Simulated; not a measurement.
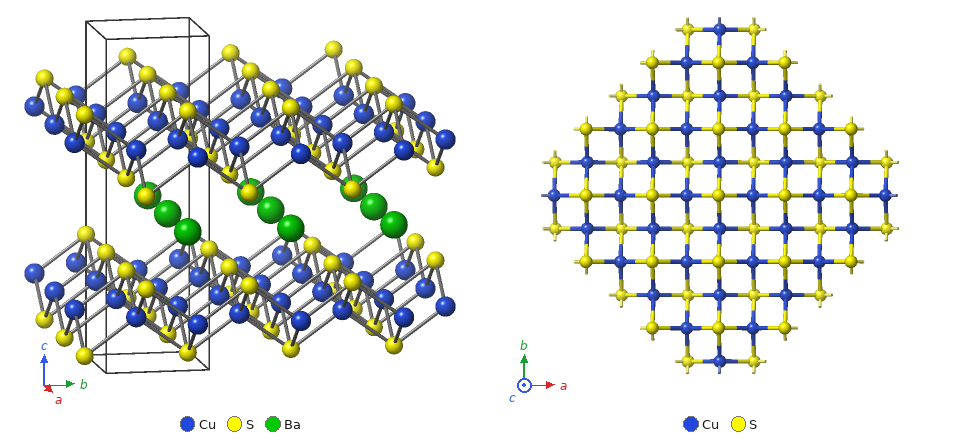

Left: the structure. Right: its underlying net. Nodes are coloured by element. One layer is drawn. Edges to nodes outside the piece are drawn as stubs.

BaCu2S2 (space group I4/mmm, No. 139). Coordinates: coordinates from a relaxation with the program, DFT PBEsol, scalar-relativistic, plane waves, PAW.

Bonds are taken as Cu–S below 2.7 Å; Ba is left out of the net, as the electropositive filling of the structure. Atoms with one bond or none are removed and atoms with two bonds are replaced by edges, until no such atom is left.

The result is a uninodal 4-connected, two-periodic (layers) net: Cu and S are 4-connected nodes. It is the sql net, known from the square lattice. The layers lie parallel to (001).

```
    node  links  point symbol        coordination sequence
Cu and S      4         4⁴·6²  4 8 12 16 20 24 28 32 36 40
```

Time and hardware: the PBEsol cell relaxation behind this (5 atoms in its input) took 2.4 min of wall time on one thread (processor not recorded). The program was a development build.
